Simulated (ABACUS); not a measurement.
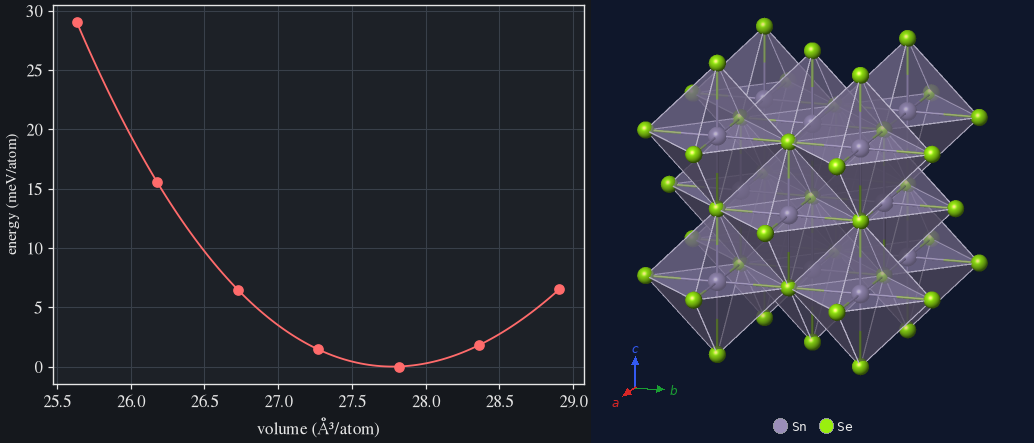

The figure shows the energy against volume for SnSe, space group Fm-3m (No. 225). The conventional cell is drawn beside the plot.

Structure:
```
CELL_PARAMETERS angstrom
0.00000 3.01000 3.01000
3.01000 0.00000 3.01000
3.01000 3.01000 0.00000
ATOMIC_POSITIONS crystal
Sn 0.00000 0.00000 0.00000
Se 0.50000 0.50000 0.50000
```

Calculation (ABACUS 3.10.1): DFT in plane waves or numerical atomic orbitals with pseudopotentials, no spin polarisation; energies at scaled volumes of the given cell, shape and fractions fixed, counted from the fit's minimum, third-order Birch-Murnaghan fit. Level: PBE.

```tsv
setting	value
k mesh	8×8×8
occupations	Fermi–Dirac
smearing width	0.05 eV
potentials	PseudoDojo NC SR 0.4.1 PBE standard
wave cutoff	1184 eV
density cutoff	4735 eV
program settings	basis pw
```

This calculation gives: equilibrium volume 27.78 Å³/atom and bulk modulus 48.8 GPa.

Now Sn is replaced by La on all its sites, which gives LaSe in the same structure. The second calculation uses wave cutoff 1510.232 eV. What happens?

The equilibrium volume rises from 27.78 to 28.44 Å³/atom (+2.4 %) and the bulk modulus rises from 48.8 to 68.6 GPa (+41 %).

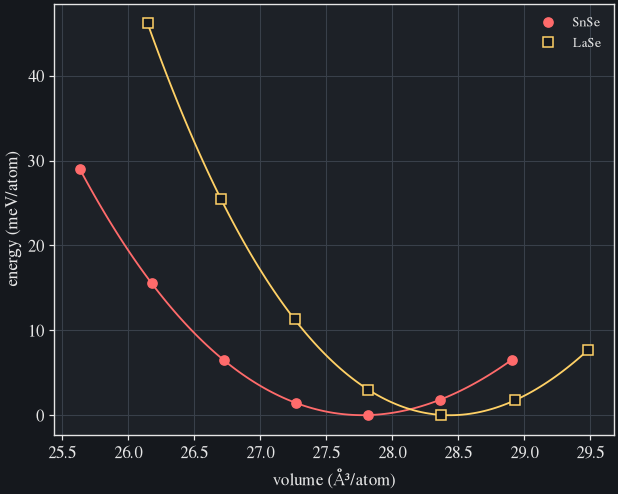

The two results together.

V0 and the bulk modulus come from third-order Birch–Murnaghan fits.

Cost: 16 timed runs behind this (PBE equation of state; inputs of 2 atoms) took 19 s to 3.1 min of wall time each (median 24 s), on 4 MPI ranks of Intel Xeon Platinum 8259CL (Skylake/Cascade Lake) or Intel Xeon Platinum 8488C (Sapphire Rapids). Launch command: `OMP_NUM_THREADS=1 mpirun -np 4 abacus > log`. The hosts were shared, so the times are rough.
